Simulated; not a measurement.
# MnO2 (P4_2/mnm): convergence with k mesh

Aim: find how far k mesh must go before the results for MnO2 settle, at r2SCAN. This setting moves, with any that are tied to it; all else stays.

Program: an electronic-structure code. These are calculated values, not measurements. Logs are shortened: lines on timing, memory, paths and dates and some standing lists are left out, and cuts for length are marked.

## 1. The crystal as given

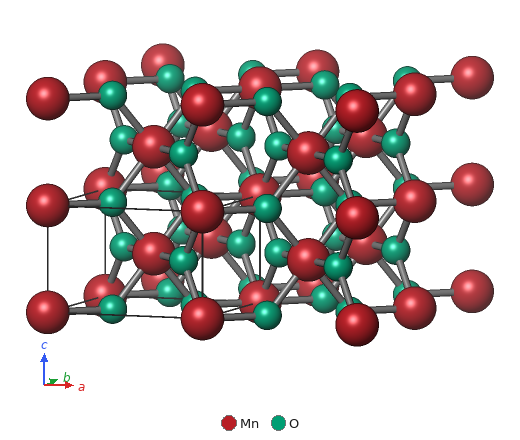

The structure, seen slightly off an axis (manganese red, oxygen teal).

The cell is a database's computed one.

## 2. With k mesh 2 × 2 × 3

The input, input.yaml:

```yaml
crystal:
  lattice:
    - [4.4004184607, 0.0, 0.0]
    - [0.0, 4.4004184607, 0.0]
    - [0.0, 0.0, 2.86707794]
  atoms:
    - { symbol: Mn, position: [0.5, 0.5, 0.5], spin: 4.0 }
    - { symbol: Mn, position: [0.0, 0.0, 0.0], spin: 4.0 }
    - { symbol: O, position: [0.80491615, 0.19508385, 0.5] }
    - { symbol: O, position: [0.69508385, 0.69508385, 0.0] }
    - { symbol: O, position: [0.19508385, 0.80491615, 0.5] }
    - { symbol: O, position: [0.30491615, 0.30491615, 0.0] }
hamiltonian:
  xc: r2scan
  pseudopotentials: { kind: nc, accuracy: standard }
magnetization:
  spin_polarized: true
kpoints:
  mp_grid: { grid: [2, 2, 3] }
scf:
  occupations: { method: fermi_dirac, width: 0.05 }
output:
  forces: true
  stress: true
  eigenvalues: true
```

Potentials or basis: PseudoDojo standard (PBE files).

Run with:

```bash
dft run input.yaml --threads 2 --pin off --max-ram 5632MiB --backend cpu --events-out ev --progress --plain --runs-dir out
```

Run time: 11 s. Hardware: 2 threads of Intel Xeon Platinum 8488C (Sapphire Rapids), shared host; peak memory 0.81 GiB.

Results:

```yaml
Free_energy: -7798.3347 eV
Pressure: -1.3 GPa
Largest_force: 0.152 eV/Å
Band_gap_on_the_k_mesh: none (metal or under the smearing width)
Net_moment: 6.01 μB per cell
Absolute_moment: 6.31 μB per cell
Site_moments: Mn +2.50; O +0.05 μB
```

## 3. With k mesh 3 × 3 × 4

input.yaml: that of step 2 with these lines changed.

```diff
@@ -18,3 +18,3 @@
 kpoints:
-  mp_grid: { grid: [2, 2, 3] }
+  mp_grid: { grid: [3, 3, 4] }
 scf:
```

Potentials or basis: PseudoDojo standard (PBE files).

Run with:

```bash
dft run input.yaml --threads 2 --pin off --max-ram 5632MiB --backend cpu --events-out ev --progress --plain --runs-dir out
```

It took 12 s on 2 threads of Intel Xeon Platinum 8488C (Sapphire Rapids), shared host; peak memory 0.87 GiB.

What came out:

* Free energy: -7798.4212 eV
* Pressure: -2.1 GPa
* Largest force: 0.106 eV/Å
* Band gap on the k mesh: none (metal or under the smearing width)
* Net moment: 6.00 μB per cell
* Absolute moment: 6.27 μB per cell
* Site moments: Mn +2.47; O +0.07 μB

## 4. With k mesh 4 × 4 × 5

input.yaml: that of step 3 with these lines changed.

```diff
@@ -18,3 +18,3 @@
 kpoints:
-  mp_grid: { grid: [3, 3, 4] }
+  mp_grid: { grid: [4, 4, 5] }
 scf:
```

Run with:

```bash
dft run input.yaml --threads 2 --pin off --max-ram 5632MiB --backend cpu --events-out ev --progress --plain --runs-dir out
```

Wall time 18 s (2 threads of Intel Xeon Platinum 8488C (Sapphire Rapids), shared host); peak memory 0.95 GiB.

Results:

- Free energy: -7798.4315 eV
- Pressure: -2.2 GPa
- Largest force: 0.103 eV/Å
- Band gap on the k mesh: none (metal or under the smearing width)
- Net moment: 6.00 μB per cell
- Absolute moment: 6.26 μB per cell
- Site moments: Mn +2.47; O +0.07 μB

## 5. With k mesh 5 × 5 × 7

input.yaml: that of step 4 with these lines changed.

```diff
@@ -18,3 +18,3 @@
 kpoints:
-  mp_grid: { grid: [4, 4, 5] }
+  mp_grid: { grid: [5, 5, 7] }
 scf:
```

Run with:

```bash
dft run input.yaml --threads 2 --pin off --max-ram 5632MiB --backend cpu --events-out ev --progress --plain --runs-dir out
```

Wall time 22 s (2 threads of Intel Xeon Platinum 8488C (Sapphire Rapids), shared host); peak memory 0.99 GiB.

What came out:

```
Free energy            : -7798.4323 eV
Pressure               : -2.3 GPa
Largest force          : 0.101 eV/Å
Band gap on the k mesh : none (metal or under the smearing width)
Net moment             : 6.00 μB per cell
Absolute moment        : 6.26 μB per cell
Site moments           : Mn +2.46; O +0.07 μB
```

## 6. With k mesh 6 × 6 × 8

input.yaml: that of step 5 with these lines changed.

```diff
@@ -18,3 +18,3 @@
 kpoints:
-  mp_grid: { grid: [5, 5, 7] }
+  mp_grid: { grid: [6, 6, 8] }
 scf:
```

Potentials or basis: PseudoDojo standard (PBE files).

Run with:

```bash
dft run input.yaml --threads 2 --pin off --max-ram 5632MiB --backend cpu --events-out ev --progress --plain --runs-dir out
```

It took 41 s on 2 threads of Intel Xeon Platinum 8488C (Sapphire Rapids), shared host; peak memory 1.2 GiB.

Results (log left out):

```
Free energy            : -7798.4322 eV
Pressure               : -2.3 GPa
Largest force          : 0.100 eV/Å
Band gap on the k mesh : none (metal or under the smearing width)
Net moment             : 6.00 μB per cell
Absolute moment        : 6.26 μB per cell
Site moments           : Mn +2.46; O +0.07 μB
```

## 7. With k mesh 7 × 7 × 10

input.yaml: that of step 6 with these lines changed.

```diff
@@ -18,3 +18,3 @@
 kpoints:
-  mp_grid: { grid: [6, 6, 8] }
+  mp_grid: { grid: [7, 7, 10] }
 scf:
```

Run with:

```bash
dft run input.yaml --threads 2 --pin off --max-ram 5632MiB --backend cpu --events-out ev --progress --plain --runs-dir out
```

Wall time 52 s (2 threads of Intel Xeon Platinum 8488C (Sapphire Rapids), shared host); peak memory 1.3 GiB.

Results (log left out):

```yaml
Free_energy: -7798.4321 eV
Pressure: -2.3 GPa
Largest_force: 0.100 eV/Å
Band_gap_on_the_k_mesh: none (metal or under the smearing width)
Net_moment: 6.00 μB per cell
Absolute_moment: 6.26 μB per cell
Site_moments: Mn +2.46; O +0.07 μB
```

## 8. With k mesh 8 × 8 × 13

input.yaml: that of step 7 with these lines changed.

```diff
@@ -18,3 +18,3 @@
 kpoints:
-  mp_grid: { grid: [7, 7, 10] }
+  mp_grid: { grid: [8, 8, 13] }
 scf:
```

Run with:

```bash
dft run input.yaml --threads 2 --pin off --max-ram 5632MiB --backend cpu --events-out ev --progress --plain --runs-dir out
```

Wall time 84 s (2 threads of Intel Xeon Platinum 8488C (Sapphire Rapids), shared host); peak memory 1.7 GiB.

It converged, with:

```yaml
Free_energy: -7798.4321 eV
Pressure: -2.3 GPa
Largest_force: 0.099 eV/Å
Band_gap_on_the_k_mesh: none (metal or under the smearing width)
Net_moment: 6.00 μB per cell
Absolute_moment: 6.26 μB per cell
Site_moments: Mn +2.46; O +0.07 μB
```

## 9. With k mesh 10 × 10 × 15

input.yaml: that of step 8 with these lines changed.

```diff
@@ -18,3 +18,3 @@
 kpoints:
-  mp_grid: { grid: [8, 8, 13] }
+  mp_grid: { grid: [10, 10, 15] }
 scf:
```

Potentials or basis: PseudoDojo standard (PBE files).

Run with:

```bash
dft run input.yaml --threads 2 --pin off --max-ram 5632MiB --backend cpu --events-out ev --progress --plain --runs-dir out
```

Log:

```text
Warning: hamiltonian.xc reads the kinetic-energy density τ on the library's norm-conserving files, and those of Mn, O were made for PBE. This build holds files of Mn, O that were made for r²SCAN, which a deck under this functional can read where it names no table (hamiltonian.pseudopotentials.accuracy or source), types no xc_functional and has no exact exchange, max_exx_coeff or level of output.embedding that keeps them out. To compare such runs, type hamiltonian.pseudopotentials: {kind: paw, frozen_core: stored} on both or, where PAW refuses one, {kind: nc, accuracy: standard}
Warning: RAYON_NUM_THREADS=2 ignored (pool sized by the plan → 2); use --threads N
Engine: dft, x86_64-unknown-linux-gnu
Pseudopotentials: kind: nc
Pseudopotential: Mn, nc, valence charge 15, recommended cutoff 1306.14654 eV (normal), Mn.nc.paw (PseudoDojo's, or run here from an input of PseudoDojo's; its table is named by hamiltonian.pseudopotentials.accuracy)
Pseudopotential: O, nc, valence charge 6, recommended cutoff 1142.878222 eV (normal), O.nc.paw (PseudoDojo's, or run here from an input of PseudoDojo's; its table is named by hamiltonian.pseudopotentials.accuracy)
Functional definition: r2SCAN
  parameter k0 = 0.174
  parameter k1 = 0.065
  parameter a1 = 4.9479
  exchange = r2scan_x(k0 = k0, k1 = k1, a1 = a1)
  correlation = r2scan_c
Crystal: 6 atoms, lattice volume = 55.517 Å³
Basis set: ecut = 1306.14654 eV, 5989 PW (Γ), exchange–correlation on 216×216×144 points (64 copies of the dense FFT grid, shifted against one another)
Bands: 38, of which v1, the nominal top of the filled ones, is band 27 counted from 1 (26 counted from 0)
Symmetry: 16 space group operations
Space group: P42/mnm (ITA 136), of the structure as read, at distance tolerance 3.8e-5 Å
Magnetic group: BNS 136.495 (UNI 1155), of the structure as read, at distance tolerance 3.8e-5 Å
k-points: 168 of 1500
Non-local potential: Mn, projectors of the file, l = 0: 2, l = 1: 2, l = 2: 2
Non-local potential: O, projectors of the file, l = 0: 2, l = 1: 2, l = 2: 1
Initial density: superposition of atomic densities (chi_scale 0.1, normalization cell, long waves kept (reshape's long-wave potential 0.00 eV rms))
Starting moments: Σ|m| = 8 μB on 2 of 6 sites
Initial wavefunctions: pseudopotential atomic-orbital guess
Functional: x = r2scan, c = r2scan; τ floored in thin density (d = 2e-4 eV/Å³)
SCF iter   1: F=—  HF=-7799.812996 eV  |F-HF|=—  |Δ(HF+E_count)|=         —  Δρ=1.58e-1 (↑1.03e-1 ↓1.58e-1)  dr2=2.00e1  dr2_τ=2.34e1  dr2_m=3.53e0  M=6.145 μB ∫|m|=6.775 μB  β_m=0.30  ethr=3.10e-3  ⟨swp⟩=6.6  Hψ=54845  notcnv=0
preconditioner: auto → Kerker (q_TF=auto, 2.716 Å⁻¹)  [metal: Δε(μ)=0.004 eV  Ē_g=13.460 eV  σ=0.050 eV  W_gap=0.02  n_scr=18 (ndim 8)  ℏωp=30.7 eV  f_vac=0.000  D(μ)=4.16/eV (n_scr^D=46)]
spin=Collinear: Kerker preconditioning applied to the charge; magnetization (m = ρ↑ − ρ↓) channel mixes plain (no charge-response kernel on spin).
SCF iter   2: F=—  HF=-7797.686290 eV  |F-HF|=—  |Δ(HF+E_count)|=    2.13e0  Δρ=9.77e-2 (↑9.77e-2 ↓7.36e-2)  dr2=1.57e0  dr2_τ=1.17e1  dr2_m=2.88e0  M=6.000 μB ∫|m|=6.725 μB  β_m=0.30  ethr=3.10e-3  ⟨swp⟩=3.0  Hψ=29908  notcnv=0  defer=958  κ⁻¹=1.0e0(r=1)
spin-set hold released at iteration 2 (site moments show no strong build): the magnetisation degrees of freedom join the quasi-Newton model from the next iteration; the mixer history was kept
SCF iter   3: F=—  HF=-7797.870875 eV  |F-HF|=—  |Δ(HF+E_count)|=   1.85e-1  Δρ=6.99e-2 (↑6.99e-2 ↓5.47e-2)  dr2=7.12e-1  dr2_τ=3.22e-1  dr2_m=1.56e0  M=6.000 μB ∫|m|=6.653 μB  β_m=1.20  ethr=2.90e-3  ⟨swp⟩=2.0  Hψ=15846  notcnv=0  defer=1040  κ⁻¹=2.6e-2(r=2)
[... 14 lines left out ...]
this state was not tested for a lower state beside it, because the mixer in use, unlike msr1, does not test its closes by its own steps (another_mixer; see scf.mixing.algorithm and scf.lower_state_search)
SCF converged after 16 iterations
Magnetization: 6.0001 μB (30.0000 up, 24.0000 down)
Absolute magnetization: 6.2550 μB (∫|ρ↑−ρ↓|)
Spin contamination: 0.0688 ħ² per cell (⟨S²⟩ above its minimum at these occupations)
Per-site moments (μB) at R_I (Å): [(2.4631238343079342, 0.77489733565151), (2.4631238343079316, 0.7748973356515101), (0.07092381425497576, 0.7748973356515101), (0.07092381425497563, 0.77489733565151), (0.07092381425497568, 0.7748973356515101), (0.07092381425497561, 0.7748973356515102)]
Free energy (F): -7798.431969 eV
Harris-Foulkes:  -7798.431969 eV  (|F-HF|=5.97e-8)
Internal energy: -7798.430865 eV  (E = F + TS)
E sigma→0 (E₀):  -7798.431417 eV
Entropy (-TS):   -0.001105 eV (-0.184 meV/atom)
Fermi energy:    10.574466 eV
--- Per-component energies (eV) ---
  E_band       = -657.911198
  E_kinetic    = 3798.842865
  E_local      = -6563.836701  (includes V_loc(G=0)·N_el)
  E_nonlocal   = -642.209684
  E_hartree    = 2108.020464
  E_xc         = -1520.374610
  E_vxc        = -1576.477479  (∫ρ·V_xc dr)
  E_vtau       = 109.733358  (kinetic-family band-sum trace: ∫τ·v_τ [+ j·A + Jᵃ·Aᵃ] dr)
  E_ewald      = -4978.873199
  E_smearing   = -0.001105  (= −TS)
  E_closure    = -0.000000  (closes the sum)
  Σ components = -7798.431969   (vs F -7798.431969, Δ=0.00e0)
--- Forces (eV/Å), atoms counted from 1 ---
  atom   1  Mn     0.00000000     0.00000000     0.00000000
  atom   2  Mn     0.00000000    -0.00000000     0.00000000
  atom   3  O      0.07009647    -0.07009647     0.00000000
  atom   4  O     -0.07009647    -0.07009647     0.00000000
  atom   5  O     -0.07009647     0.07009647     0.00000000
  atom   6  O      0.07009647     0.07009647     0.00000000
  max |Σ_I F_I| component: 2.78e-17 eV/Å
--- Stress (GPa, compression-positive) ---
       -1.937104       0.000000       0.000000
        0.000000      -1.937104       0.000000
        0.000000       0.000000      -3.007215
  P = ⅓ Tr σ = -2.2938 GPa (-22.938 kbar)
--- Band table (eV; the first three rows and the last of 336) ---
  k-point 0 ↑: bands = ["-75.5912", "-75.5886", "-42.7279", "-42.7205", "-42.6875", "-42.6875", "-42.6214", "-42.6214", "-10.8702", "-9.0937", "-8.7141", "-8.7141", "2.2695", "2.9344", "3.5702", "4.5207", "4.5207", "6.3809", "6.3809", "6.9653", "7.4402", "7.4864", "7.6455", "7.6455", "7.8934", "8.8597", "9.3402", "9.3402", "9.9237", "10.1926", "10.3860", "13.5180", "13.5180", "14.2290", "18.5848", "22.2197", "22.2197", "24.7228"]
  k-point 1 ↑: bands = ["-75.5908", "-75.5883", "-42.7324", "-42.7251", "-42.6867", "-42.6867", "-42.6212", "-42.6212", "-10.8271", "-9.0802", "-8.7221", "-8.7221", "2.3343", "2.9808", "3.6217", "4.4765", "4.4765", "6.4655", "6.4655", "6.7211", "7.3192", "7.4948", "7.5606", "7.5606", "7.9585", "8.8361", "9.4124", "9.4124", "9.8638", "10.1723", "10.4905", "13.4110", "13.4110", "14.1620", "18.7531", "22.4242", "22.4242", "24.8193"]
  k-point 2 ↑: bands = ["-75.5897", "-75.5874", "-42.7449", "-42.7382", "-42.6844", "-42.6844", "-42.6205", "-42.6205", "-10.7011", "-9.0445", "-8.7448", "-8.7448", "2.5235", "3.1143", "3.7751", "4.3834", "4.3834", "6.1906", "6.6564", "6.6564", "6.9748", "7.3613", "7.3613", "7.5124", "8.0272", "8.7841", "9.5822", "9.5822", "9.6959", "10.1122", "10.7431", "13.1459", "13.1459", "13.9596", "19.2270", "22.9809", "22.9809", "25.0662"]
  k-point 167 ↓: bands = ["-71.5276", "-71.5276", "-38.9099", "-38.9099", "-38.6966", "-38.6966", "-38.6409", "-38.6409", "-8.9628", "-8.9628", "-8.8390", "-8.8390", "3.8574", "3.8574", "4.3966", "4.3966", "5.5785", "5.5785", "6.3756", "6.3756", "8.7735", "8.7735", "9.1179", "9.1179", "12.2176", "12.2176", "12.3472", "12.3472", "12.6897", "12.6897", "14.0700", "14.0700", "14.3477", "14.3477", "23.2008", "23.2008", "25.1890", "25.1890"]
```

It took 2.1 min on 2 threads of Intel Xeon Platinum 8488C (Sapphire Rapids), shared host; peak memory 2.3 GiB.

Results:

```
Free energy            : -7798.4320 eV
Pressure               : -2.3 GPa
Largest force          : 0.099 eV/Å
Band gap on the k mesh : none (metal or under the smearing width)
Net moment             : 6.00 μB per cell
Absolute moment        : 6.25 μB per cell
Site moments           : Mn +2.46; O +0.07 μB
```

## 10. The series at a glance

| k mesh | energy less the tightest run, at zero smearing (meV/atom) | pressure (GPa) | largest force (eV/Å) | absolute moment (μB) | SCF cycles | CPU time (s) | peak memory (GiB) |
| --- | --- | --- | --- | --- | --- | --- | --- |
| 2 × 2 × 3 | 16.78 | -1.32 | 0.152 | 6.31 | 15 | 19 | 0.81 |
| 3 × 3 × 4 | 2.15 | -2.11 | 0.106 | 6.27 | 16 | 23 | 0.87 |
| 4 × 4 × 5 | 0.20 | -2.21 | 0.103 | 6.26 | 16 | 35 | 0.95 |
| 5 × 5 × 7 | -0.02 | -2.27 | 0.101 | 6.26 | 16 | 42 | 0.99 |
| 6 × 6 × 8 | -0.04 | -2.28 | 0.100 | 6.26 | 16 | 78 | 1.2 |
| 7 × 7 × 10 | -0.02 | -2.29 | 0.100 | 6.26 | 16 | 97 | 1.3 |
| 8 × 8 × 13 | -0.01 | -2.29 | 0.099 | 6.26 | 16 | 160 | 1.7 |
| 10 × 10 × 15 | 0.00 | -2.29 | 0.099 | 6.25 | 16 | 240 | 2.3 |

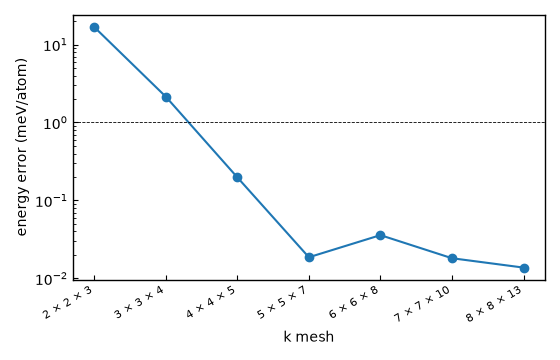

Size of the energy error against the tightest run, which is left out; errors under 0.01 meV/atom are drawn at 0.01, and the dashed line marks 1 meV/atom.

Against the tightest run, the energy stays within 1 meV/atom from 4 × 4 × 5 on; the pressure stays within 0.1 GPa from 4 × 4 × 5 on; the largest force stays within 0.005 eV/Å from 4 × 4 × 5 on; the absolute moment stays within 0.02 μB from 3 × 3 × 4 on. Meshes of other sizes hit other points, so gaps and Fermi surfaces needn't settle smoothly. The tightest run that finished is the yardstick and may itself not be fully converged.

Caveats: the meta-GGA runs on potentials made for a GGA; the magnetic or orbital state may not be the lowest; the potentials were made for another functional, which shifts forces and pressure; semilocal functionals often make such compounds metallic where correlation or magnetic order opens a gap, which also shifts bond lengths; only a ferromagnetic start was run, and an antiferromagnetic order may lie lower in energy.
